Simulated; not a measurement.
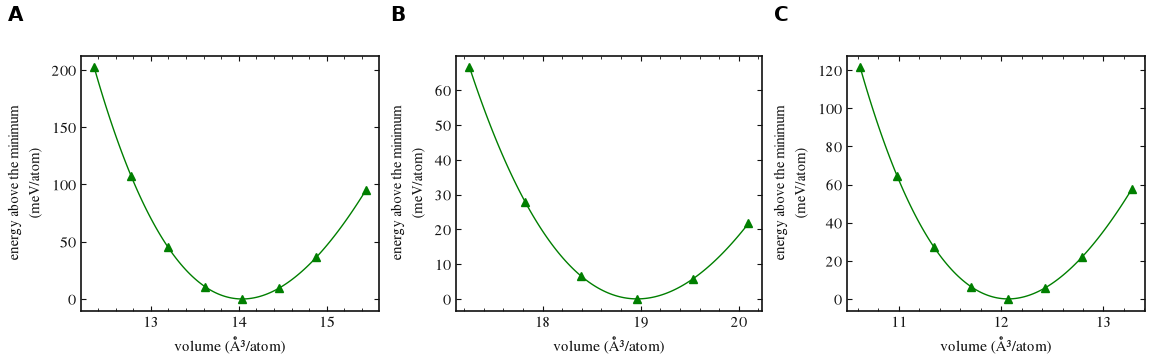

Each panel shows the energy above the minimum against volume for one of these solids: Si₃Mo₅, I4/mcm (No. 140); SnPd, Pnma (No. 62); Ti₈C₅, R-3m (No. 166).

Calculation: third-order Birch-Murnaghan fit to density functional energies at scaled volumes of the given relaxed cell, shape and atoms relaxed at each volume (as far as symmetry leaves them free); energies count from the fitted minimum; plane waves with PAW datasets, Γ-centred k mesh. Level: PBEsol, no spin polarisation.

Q: Which panel belongs to which solid?

A: A is Si₃Mo₅ (energy above the minimum from 0.0 meV/atom to 202.4 meV/atom, V0 14.04 Å³/atom, B0 256 GPa); B is SnPd (energy above the minimum from 0.0 meV/atom to 66.6 meV/atom, V0 18.96 Å³/atom, B0 115 GPa); C is Ti₈C₅ (energy above the minimum from 0.0 meV/atom to 121.6 meV/atom, V0 12.07 Å³/atom, B0 180 GPa).

Run times: 22 of the runs behind this (inputs of 8 to 16 atoms) took 43 s to 5.8 min of wall time each (median 2.2 min), on 2 to 4 threads of various Arm Neoverse and Intel Xeon processors. The hosts were shared with other jobs. The program was a development build.
